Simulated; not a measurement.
System: substitution (removed B, added Co) in BP.

The given structure:
```yaml
crystal:
  lattice:
    - [3.19970, 0.00000, 0.00000]
    - [-1.59990, 2.77110, 0.00000]
    - [0.00000, 0.00000, 5.30560]
  atoms:
    - { symbol: B, position: [0.66667, 0.33333, 0.50040] }
    - { symbol: B, position: [0.33333, 0.66667, 0.00040] }
    - { symbol: P, position: [0.66667, 0.33333, 0.87460] }
    - { symbol: P, position: [0.33333, 0.66667, 0.37460] }
```

Computed with an electronic-structure code: charge states of a point defect in a periodic supercell, each relaxed, energies over the elements' standard states with the Fermi level at the host's valence band top, point-charge and potential alignment terms added, no band filling term, levels over that top; plane waves with PAW datasets; energies extrapolated to zero smearing. Level: PBE, allowed.

```json
{"setting": "host atoms in supercell", "value": "48"}
{"setting": "wave cutoff", "value": "420 eV"}
{"setting": "k mesh", "value": "2×2×2"}
{"setting": "occupations", "value": "Gaussian"}
{"setting": "smearing width", "value": "0.01 eV"}
{"setting": "k shift", "value": "(0.5, 0.5, 0.5) (mesh steps)"}
{"setting": "start displacement", "value": "0 Å"}
{"setting": "defect kind", "value": "substitution"}
{"setting": "removed element", "value": "B"}
{"setting": "added element", "value": "Co"}
{"setting": "defect place", "value": "(0.6667, 0.3333, 0.5004) (fraction of the host cell vector)"}
{"setting": "host gap", "value": "1.076 eV"}
{"setting": "static dielectric xx yy zz", "value": "(9.03, 9.03, 9.56)"}
```

Predict the formation energy of each charge state against the Fermi level.

The stable charge changes at 0.47 eV (0/−1) above the valence band top. Of the charges run, the lowest is 0 at the valence band top, −1 at mid-gap and −1 at the conduction band bottom, 1.08 eV higher. With the Fermi level at mid-gap the formation energy is 2.5 eV against the elements' standard states.

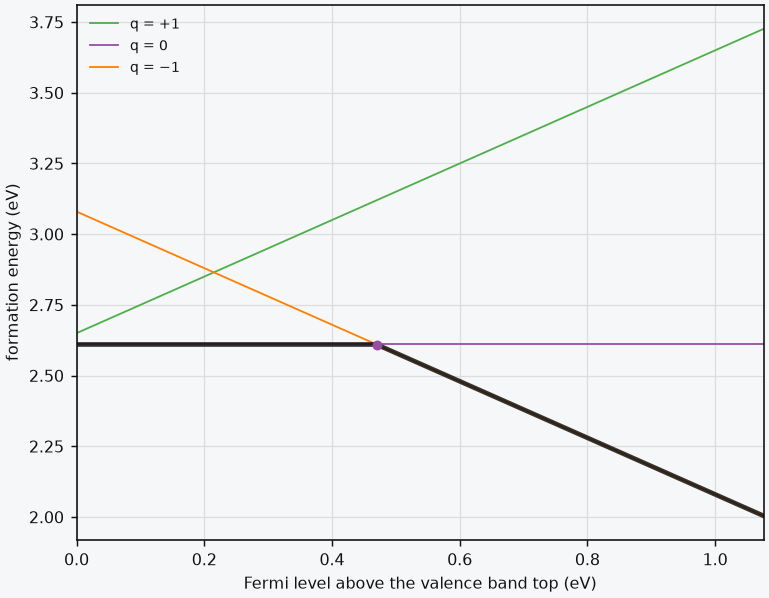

The thick line follows the lowest charge state; the axis spans the host's computed gap.

Limits of the calculation: a crossing between the sampled k points may be missed; charged cell in a neutralising background; coarse k mesh; narrow smearing for a metal; small supercell; symmetry that the supercell leaves at the site kept.

Wall-clock times with 48 atoms in the input: PBE single point, 6.1 s on 4 threads of Arm Neoverse V1; PBE relaxation (3 runs), 34 to 42 s each on 4 threads (processor not recorded). Launch command: `dft run input.yaml --threads 4 --pin off --max-ram 6144MiB --backend cpu --events-out ev --progress --plain --runs-dir out`. Each time covers all that its run computed. Some machines were shared, so the times are rough. The program was a development build.
